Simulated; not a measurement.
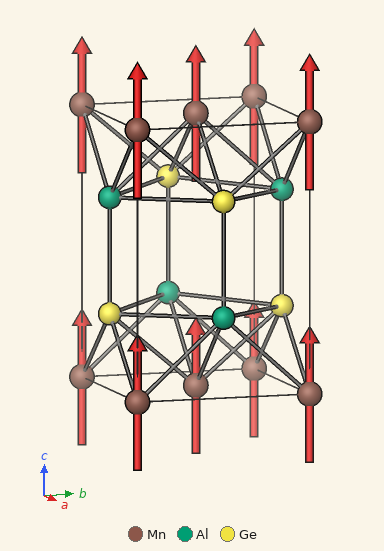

The figure gives a ball-and-stick picture of the atoms, viewed slightly off an axis. One simulation cell is framed, with atoms on its boundary repeated. Arrows are the site magnetic moments above 0.25 μB; longer means larger, and red and blue are up and down (without spin-orbit coupling the axis itself is arbitrary).

This is the state reached for MnAlGe. The calculation used DFT PBE, scalar-relativistic, plane waves, PAW, with E_cut = 420 eV, 10×10×6 k-mesh, Gaussian smearing of 0.1 eV, collinear spins.

Which kind of magnetic order is this?

Ferromagnetic (within this cell). Site moments: 2 Mn +1.9 μB. The net spin moment of the whole cell is 3.7 μB.

The initial geometry was a structure based on an entry of the Crystallography Open Database. The cell was then strained or its atoms displaced on purpose. It was relaxed at fixed volume with DFT PBE, scalar-relativistic, plane waves, PAW.

Run time: the PBE fixed-volume relaxation behind this (6 atoms in its input) took 45 s on one thread (processor not recorded). The command was `dft run input.yaml --threads 1 --pin off --max-ram 2560MiB --backend cpu --events-out ev --progress --plain --runs-dir out`. The program was a development build.
